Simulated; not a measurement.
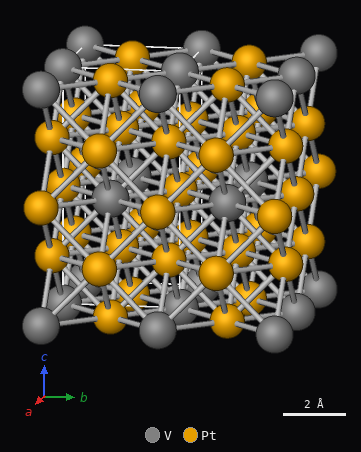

This is the input geometry for a relaxation of a crystal of VPt3 (set up in I4/mmm). A ball-and-stick model of the conventional cell (2 times the calculation's cell), repeated 2 × 2 × 1 with one cell outlined, seen slightly off an axis. Lengths and directions refer to the drawn axes.

The calculation used DFT PBE, scalar-relativistic, plane waves, PAW.

Input
```yaml
crystal:
  lattice:
    - [-1.9305, 1.9305, 3.912]
    - [1.9305, -1.9305, 3.912]
    - [1.9305, 1.9305, -3.912]
  atoms:
    - { symbol: V, position: [0.0, 0.0, 0.0], spin: 0.64 }
    - { symbol: Pt, position: [0.5, 0.5, 0.0] }
    - { symbol: Pt, position: [0.75, 0.25, 0.5] }
    - { symbol: Pt, position: [0.25, 0.75, 0.5] }
basis:
  ecutwfc: 420
kpoints:
  mp_grid: { grid: [12, 12, 12] }
hamiltonian:
  xc: pbe
scf:
  occupations: { method: gaussian, width: 0.1 }
output:
  forces: true
  stress: true
  eigenvalues: true
  populations: true
magnetization:
  spin_polarized: true
relax:
  adjacent_minimum: "off"
  f_tol: 0.02
  max_steps: 70
  cell: { stress_tol: 0.1 }
```

Command:
```bash
dft run input.yaml --threads 2 --pin off --max-ram 5120MiB --backend cpu --events-out ev --progress --plain --runs-dir out
```

### Predict the outcome.

Over 2 accepted moves (4 points after the start) the energy falls by 33.0 meV per cell of the calculation. All forces vanish by symmetry, so only the cell relaxes. The pressure goes from 6.83 to −0.03 GPa. The line search rejected the trial step at point 1 of the run, counted from 0. The SCF was repeated once at an unchanged geometry on a basis and grid sized afresh for the cell, which shifted the energy by 0.7 meV per cell of the calculation at most. No atom moves by more than 0.005 Å relative to the cell. The drawn cell changes as follows: a = b 3.861 → 3.888 Å (+0.7 %), c 7.824 → 7.924 Å (+1.3 %); the volume changes by +2.7 %. Among the contacts that change: Pt2–Pt3 2.748 → 2.775 Å, V1–Pt3 2.748 → 2.775 Å, V1–Pt2 2.730 → 2.749 Å, Pt3–Pt4 2.730 → 2.749 Å. The space group stays I4/mmm (No. 139). The run took 2.6 min on 2 threads of Arm Neoverse V1, on a shared host, peak memory 0.81 GiB.

After the run, drawn alike:

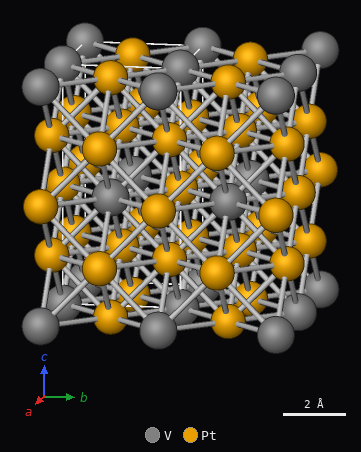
